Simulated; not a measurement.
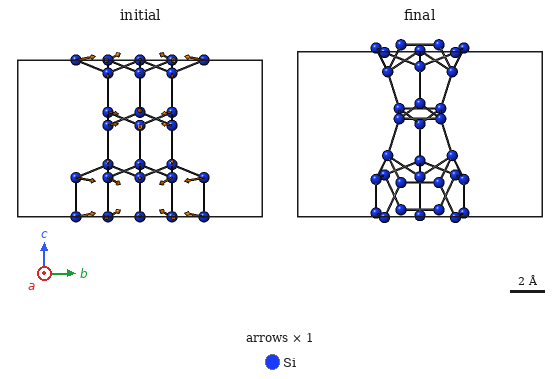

The structure of a wire of composition Si before (left) and after (right) a relaxation, at one scale. The orange arrows give the displacements (the part carried along by the change of the cell is left out), at their true length.

Style: ball-and-stick. Shown: the cell of the calculation, with the vacuum cut short, along the a axis.

Case: wire along [1 1 1], 26 atoms a period.

These are results of DFT PBEsol, scalar-relativistic, plane waves, PAW, not measurements. Settings: plane-wave cutoff 420 eV; k-point mesh 1 × 1 × 4; occupations gaussian; smearing width 0.05 eV; collinear spin; cell relaxed at fixed a, b, alpha, beta, gamma; force threshold 0.02 eV/Å; at most 45 steps.

### Summarise the run.

The largest moves relative to the centre of the atoms, 1.35 Å, are those of Si atoms. Along the periodic axis the drawn cell goes c 9.411 → 9.906 Å (+5.3 %). Among the contacts that change: Si–Si 3.842 → 2.281 Å, Si–Si 3.842 → 2.350 Å, Si–Si 4.505 → 3.100 Å, Si–Si 3.842 → 2.491 Å. New near contacts form, among them: Si–Si (3.84 → 2.28 Å), Si–Si (3.84 → 2.35 Å). Bond angles that change, for instance: Si–Si–Si 109.5° → 64.5°, Si–Si–Si 109.5° → 66.8°, Si–Si–Si 109.5° → 69.5°. After 19 accepted moves (25 points after the start) the energy has fallen by 13.905 eV per cell of the calculation. Largest force component: 0.61 eV/Å at the start, 0.01 eV/Å at the end. The line search rejected the trial steps at points 6, 9, 18, 20, 23 of the run, counted from 0. At 1 point the geometry stayed and the basis and grid were re-selected for the new cell (energy shift of 8.7 meV per cell of the calculation at most each time). The program noted that the starting moments weren't kept. The run may lie on a higher electronic state than the lowest, so the end point isn't shown to be the ground-state structure.

The PBEsol cell relaxation behind this (26 atoms in its input) took 11 min of wall time on 4 threads of AMD EPYC 9R45 (Zen 5), with a peak memory of 5.8 GiB. The command was `dft run input.yaml --threads 4 --pin off --max-ram 11264MiB --backend cpu --events-out ev --progress --plain --runs-dir out`. The host was shared with other jobs. The program was a development build.
